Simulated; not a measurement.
# Single-point calculation, with input and output: WN₂

WN₂ (P6₃/mmc, 6 atoms in the cell), computed with DFT PBE, scalar-relativistic, plane waves, PAW, no spin polarisation.

The structure derives from a Materials Project entry. Figures and captions count atoms from 1; the log counts them from 0 in places.

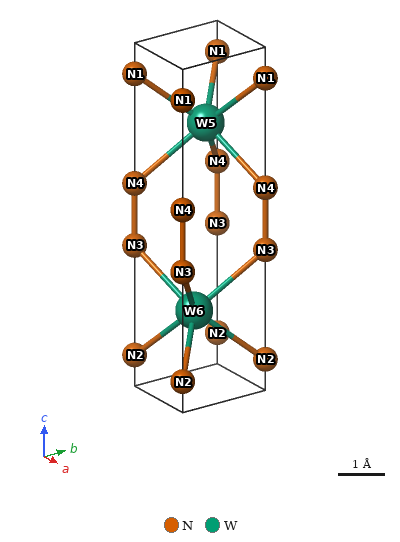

Fig. 1: The structure (ball-and-stick view of the cell of the calculation, seen slightly off an axis; atoms are numbered from 1 in the order of the input). An atom can appear more than once, as a periodic image.

### Input
```yaml
crystal:
  lattice:
    - [2.9225576372, 0.0, 0.0]
    - [-1.4612788186, 2.5310091578, 0.0]
    - [0.0, 0.0, 7.7613956545]
  atoms:
    - { symbol: "N", position: [0.0, 0.0, 0.9095909] }
    - { symbol: "N", position: [0.0, 0.0, 0.0904091] }
    - { symbol: "N", position: [0.0, 0.0, 0.4095909] }
    - { symbol: "N", position: [0.0, 0.0, 0.5904091] }
    - { symbol: W, position: [0.3333333333, 0.6666666667, 0.75] }
    - { symbol: W, position: [0.6666666667, 0.3333333333, 0.25] }
basis:
  ecutwfc: 420
  ecutrho_ratio: 4
kpoints:
  mp_grid: { grid: [10, 10, 4] }
hamiltonian:
  xc: pbe
scf:
  occupations: { method: gaussian, width: 0.05 }
output:
  forces: true
  stress: true
  eigenvalues: true
```

Run on 4 threads of Arm Neoverse V1, 24 GiB of memory available, shared host.

Run as:
```bash
dft run input.yaml --threads 4 --pin off --max-ram 8192MiB --backend cpu --events-out ev --progress --plain --runs-dir out
```

### Output
```
Engine: dft, aarch64-unknown-linux-gnu
Pseudopotentials: kind: paw
Pseudopotential: N, paw, valence charge 5, recommended cutoff 420 eV (normal), N.paw
Pseudopotential: W, paw, valence charge 14, recommended cutoff 420 eV (normal), W.paw
Functional definition: PBE
  parameter kappa = 0.804
  parameter beta = 0.06672455060314922
  exchange = pbe_x(kappa = kappa, mu = beta*pi^2/3)
  correlation = pbe_c(beta = beta)
Crystal: 6 atoms, lattice volume = 57.411 Å³
Basis set: ecut = 420 eV, 1117 PW (Γ), exchange–correlation on 40×40×108 points (8 copies of the dense FFT grid, shifted against one another)
Bands: 30, of which v1, the nominal top of the filled ones, is band 24 counted from 1 (23 counted from 0)
Symmetry: 24 space group operations
Space group: P63/mmc (ITA 194), of the structure as read, at distance tolerance 3.9e-5 Å
k-points: 42 of 400
Non-local potential: N, projectors of the file, l = 0: 2, l = 1: 2, l = 2: 1
Non-local potential: W, projectors of the file, l = 0: 3, l = 1: 2, l = 2: 2, l = 3: 1
PAW form: soft (Blöchl's): semilocal exchange-correlation on the pseudo side does not see the compensation charge
PAW one-centre angular grid: N, 110 points (default); XC on 64 Gauss nodes
PAW one-centre angular grid: W, 590 points (default); XC on 64 Gauss nodes
Initial density: superposition of atomic densities (neutral atoms: chi_scale 0, normalization atom), corrected by the library's trained network
Initial wavefunctions: pseudopotential atomic-orbital guess
Functional: x = pbe(κ = 0.804, μ = 0.2195149727645171), c = pbe(β = 0.06672455060314922)
SCF iter   1: F=—  HF=-22307.225953 eV  |F-HF|=—  |Δ(HF+E_count)|=         —  Δρ=1.24e-2  dr2=6.08e-2  ethr=1.77e-3  ⟨swp⟩=6.0  Hψ=5537  notcnv=0
preconditioner: auto → Resta (q_TF=auto, 2.648 Å⁻¹)  ε∞=7.1  [insulator: Δε(μ)=1.526 eV  Ē_g=11.248 eV  σ=0.050 eV  W_gap=1.00  n_scr=24 (ndim 8)  ℏωp=27.7 eV  f_vac=0.000  D(μ)=0.00/eV (n_scr^D=0)  ε∞_Penn≈7.1]
SCF iter   2: F=—  HF=-22307.223175 eV  |F-HF|=—  |Δ(HF+E_count)|=   2.78e-3  Δρ=6.61e-3  dr2=1.78e-2  ethr=1.27e-4  ⟨swp⟩=1.2  Hψ=1610  notcnv=0  defer=1
SCF iter   3: F=—  HF=-22307.222062 eV  |F-HF|=—  |Δ(HF+E_count)|=   1.11e-3  Δρ=8.42e-4  dr2=4.08e-4  ethr=3.72e-5  ⟨swp⟩=2.0  Hψ=1564  notcnv=0
automatic band count: iteration 3 solves 29 bands in place of 30: the levels show a gap, and the empty bands left out lie too high to hold charge; the band table lists the bands solved (type scf.n_extra_bands for more)
SCF iter   4: F=—  HF=-22307.222121 eV  |F-HF|=—  |Δ(HF+E_count)|=   5.92e-5  Δρ=2.30e-4  dr2=2.78e-5  ethr=8.50e-7  ⟨swp⟩=2.1  Hψ=1830  notcnv=0
SCF iter   5: F=—  HF=-22307.222113 eV  |F-HF|=—  |Δ(HF+E_count)|=   8.27e-6  Δρ=4.55e-5  dr2=9.16e-7  ethr=5.80e-8  ⟨swp⟩=2.0  Hψ=1864  notcnv=0
SCF iter   6: F=-22307.222114 eV  HF=-22307.222114 eV  |F-HF|=1.71e-8  |Δ(HF+E_count)|=   1.13e-6  Δρ=7.00e-6  dr2=1.83e-8  ethr=2.08e-10  ⟨swp⟩=9.2  Hψ=5933  notcnv=0
SCF 1 converged in 6 iterations: F = -22307.222114 eV  dr2 = 1.83e-8
  greatest PAW one-centre occupation: 1.000 electrons in one spin orbital (limit 2), on the W atom at site 5 (counted from 0), in its partial waves of l = 0
```

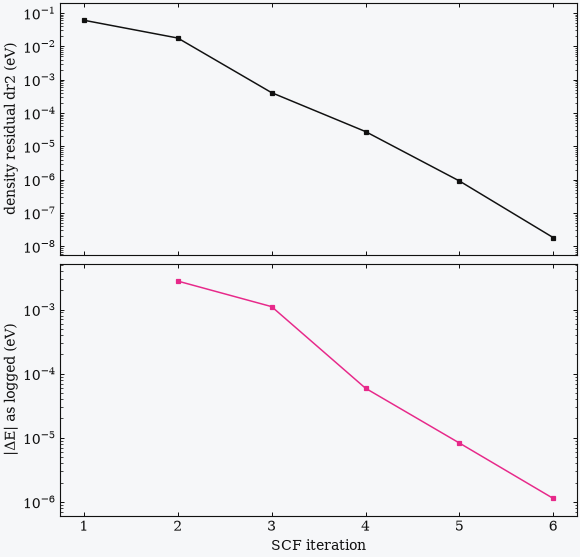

Fig. 2: Convergence of the self-consistent field: density residual dr2 and size of the energy change against the SCF iteration. The residual falls at every step.

```
SCF converged after 6 iterations
Free energy (F): -22307.222114 eV
Harris-Foulkes:  -22307.222114 eV  (|F-HF|=1.71e-8)
Internal energy: -22307.222114 eV  (E = F + TS)
E sigma→0 (E₀):  -22307.222114 eV
Fermi energy:    18.141085 eV
--- Per-component energies (eV) ---
  E_band       = -173.384475
  E_kinetic    = 1431.941588
  E_local      = -2118.836991  (includes V_loc(G=0)·N_el)
  E_nonlocal   = 180.278208
  E_hartree    = 721.777107
  E_xc         = -774.841921
  E_vxc        = -784.072022  (∫ρ·V_xc dr)
  E_paw        = -17633.806124  (= ΣΔE_a)
  E_vpaw       = -326.247145  (= ΣTr[D̂ρ^β])
  E_aug_tail   = 0.000304  (compensation charges beyond the density's cutoff)
  E_ewald      = -4113.734287
  E_smearing   = -0.000000  (= −TS)
  E_closure    = 0.000000  (closes the sum)
  Σ components = -22307.222114   (vs F -22307.222114, Δ=0.00e0)
--- Forces (eV/Å), atoms counted from 1 ---
  atom   1  N     -0.00000000     0.00000000     0.05323707
  atom   2  N      0.00000000    -0.00000000    -0.05323707
  atom   3  N      0.00000000    -0.00000000     0.05323707
  atom   4  N     -0.00000000     0.00000000    -0.05323707
  atom   5  W      0.00000000     0.00000000     0.00000000
  atom   6  W      0.00000000    -0.00000000     0.00000000
  max |Σ_I F_I| component: 9.25e-18 eV/Å
--- Stress (GPa, compression-positive) ---
        2.976251       0.000000       0.000000
        0.000000       2.976251       0.000000
        0.000000       0.000000       4.125116
  P = ⅓ Tr σ = 3.3592 GPa (33.592 kbar)
--- Band table (eV; the first three rows and the last of 42) ---
  k-point 0: bands = ["-56.9743", "-56.9741", "-21.2503", "-21.2160", "-21.0045", "-21.0045", "-21.0045", "-21.0045", "-3.1406", "-2.1399", "1.8440", "5.7949", "6.4642", "11.5494", "11.5494", "11.9319", "12.5953", "12.5953", "13.3541", "13.3541", "14.4789", "15.5679", "15.5679", "16.6941", "19.0796", "19.0796", "20.5202", "20.5202", "21.1953"]
  k-point 1: bands = ["-56.9743", "-56.9741", "-21.2453", "-21.2211", "-21.0045", "-21.0045", "-21.0045", "-21.0045", "-3.0255", "-2.3322", "2.2412", "4.5593", "7.8160", "11.0658", "11.6335", "11.6335", "12.2736", "12.2736", "13.8101", "13.8101", "15.1279", "15.2598", "15.2598", "16.5424", "19.3092", "19.3092", "20.2993", "20.2993", "21.2453"]
  k-point 2: bands = ["-56.9742", "-56.9742", "-21.2332", "-21.2332", "-21.0045", "-21.0045", "-21.0045", "-21.0045", "-2.7143", "-2.7143", "3.2369", "3.2369", "9.4898", "9.4898", "11.8823", "11.8823", "11.8823", "11.8823", "14.5653", "14.5653", "14.5653", "14.5653", "16.0190", "16.0190", "19.8072", "19.8072", "19.8072", "19.8072", "21.5084"]
  k-point 41: bands = ["-56.9110", "-56.9110", "-21.6630", "-21.6630", "-21.4748", "-21.4748", "-21.0489", "-21.0489", "-1.7012", "-1.7012", "4.3835", "4.3835", "9.1379", "9.1379", "9.3355", "9.3355", "10.9939", "10.9939", "12.9899", "12.9899", "15.0873", "15.0873", "17.3639", "17.3639", "19.3230", "19.3230", "20.8792", "20.8793", "23.0963"]
```

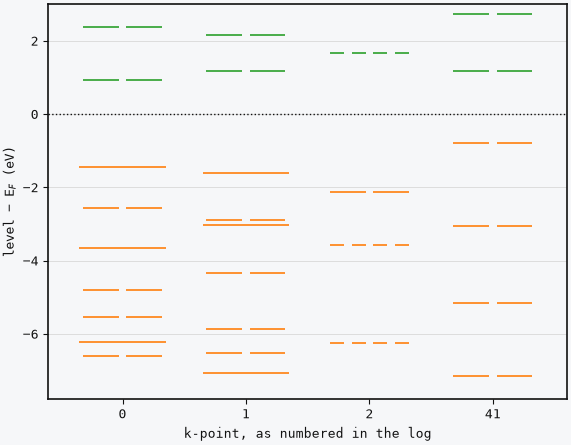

Fig. 3: Kohn–Sham levels near the Fermi level (dotted) at the few k-points that the log prints; levels within 0.02 eV of each other stand side by side. Among these points the highest filled and lowest empty levels are 1.72 eV apart; the gap on the full mesh, 1.55 eV, has an edge at a point that isn't printed.

### Results in brief

```tsv
quantity	value
outcome	converged
space group (tolerance 0.01 Å)	P6₃/mmc (194)
electrons treated	48
free energy	−22307.2221 eV
Fermi energy	18.141 eV
gap on the k-point mesh	1.55 eV
pressure	3.36 GPa
largest force (length of the vector)	0.053 eV/Å
wall time	1.1 s (CPU time 3.7 s)
peak memory	0.37 GiB
```

### Remarks

Spin–orbit coupling is left out, which matters for W.
